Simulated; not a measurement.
System: TiO₂, space group I4_1/amd (No. 141).

Starting cell:
```yaml
crystal:
  lattice:
    - [3.81800, 0.00000, 0.00000]
    - [0.00000, 3.81800, 0.00000]
    - [0.00000, 0.00000, 9.77511]
  atoms:
    - { symbol: Ti, position: [0.00000, 0.00000, 0.00000] }
    - { symbol: Ti, position: [0.00000, 0.50000, 0.25000] }
    - { symbol: Ti, position: [0.50000, 0.50000, 0.50000] }
    - { symbol: Ti, position: [0.50000, 0.00000, 0.75000] }
    - { symbol: O, position: [0.00000, 0.50000, 0.45530] }
    - { symbol: O, position: [0.00000, 0.00000, 0.20530] }
    - { symbol: O, position: [0.00000, 0.50000, 0.04470] }
    - { symbol: O, position: [0.50000, 0.50000, 0.29470] }
    - { symbol: O, position: [0.50000, 0.00000, 0.95530] }
    - { symbol: O, position: [0.50000, 0.50000, 0.70530] }
    - { symbol: O, position: [0.50000, 0.00000, 0.54470] }
    - { symbol: O, position: [0.00000, 0.00000, 0.79470] }
```

Input of one of the runs behind the figure:
```
crystal:
  lattice:
    - [3.818000726, 0.0, 0.0]
    - [0.0, 3.818000726, 0.0]
    - [0.0, 0.0, 9.7751128802]
  atoms:
    - { symbol: Ti, position: [0.0, 0.0, 0.0] }
    - { symbol: Ti, position: [0.0, 0.5, 0.25] }
    - { symbol: Ti, position: [0.5, 0.5, 0.5] }
    - { symbol: Ti, position: [0.5, 0.0, 0.75] }
    - { symbol: O, position: [0.0, 0.5, 0.4552981746] }
    - { symbol: O, position: [0.0, 0.0, 0.2052981746] }
    - { symbol: O, position: [0.0, 0.5, 0.0447018254] }
    - { symbol: O, position: [0.5, 0.5, 0.2947018254] }
    - { symbol: O, position: [0.5, 0.0, 0.9552981746] }
    - { symbol: O, position: [0.5, 0.5, 0.7052981746] }
    - { symbol: O, position: [0.5, 0.0, 0.5447018254] }
    - { symbol: O, position: [0.0, 0.0, 0.7947018254] }
basis:
  ecutwfc: 420
kpoints:
  mp_grid: { grid: [6, 6, 4] }
hamiltonian:
  xc: pbe
  hubbard: { sites: [{ species: Ti, l: d, u_eff: 4.0 }] }
scf:
  occupations: { method: gaussian, width: 0.02 }
output:
  forces: true
  stress: true
  eigenvalues: true
  write_density: true
  write_potential: true
  elf: true
  volumetric_format: npy
```

Launched with:
```bash
dft run input.yaml --threads 1 --pin off --max-ram 2560MiB --backend cpu --events-out ev --progress --plain --runs-dir out
```

Computed with an electronic-structure code: energy, stress and cell of a relaxed crystal along a series of strains, atoms and what the cell freedom names relaxed within the symmetry; plane waves with PAW datasets, Γ-centred k mesh; energies extrapolated to zero smearing. Level: PBE+U, no spin polarisation. Hubbard U_eff: Ti d 4 eV.

wave cutoff 420 eV; k mesh 6×6×4; occupations Gaussian; smearing width 0.02 eV; strain kind uniaxial along a; cell freedom lengths b and c free, angles held.

What does the calculation give for the energy change against strain? The strain takes the values −3.0, −1.5, 0.0, 1.5, 3.0 %.

The energy rises on both sides of the starting structure, which is therefore the lowest of these points. The energy change is 7.95 meV/atom at strain −3.0 % and 7.36 meV/atom at 3.0 %; the lowest computed point is at strain 0.0 % (0.00 meV/atom), and no other minimum shows.

```
strain (%)  energy change (meV/atom)
      -3.0                      7.95
      -1.5                      1.95
       0.0                      0.00
       1.5                      1.88
       3.0                      7.36
```

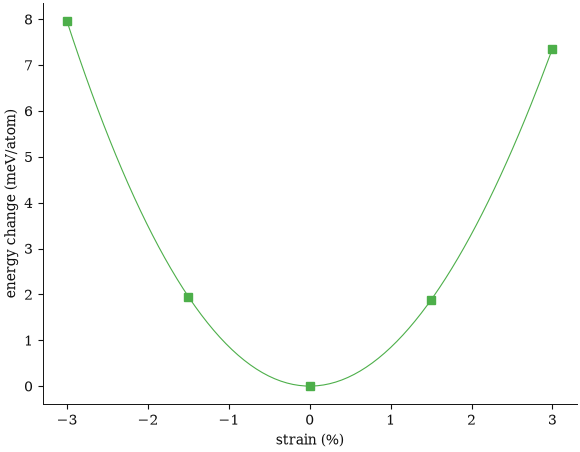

Wall time of the runs with 12 atoms in the input: PBE+U single point, 24 s; PBE+U cell relaxation (4 runs), 3.8 to 4.7 min each. They ran on one thread of Arm Neoverse V2. This isn't a like-for-like benchmark. The hosts were shared, and the program was a development build.
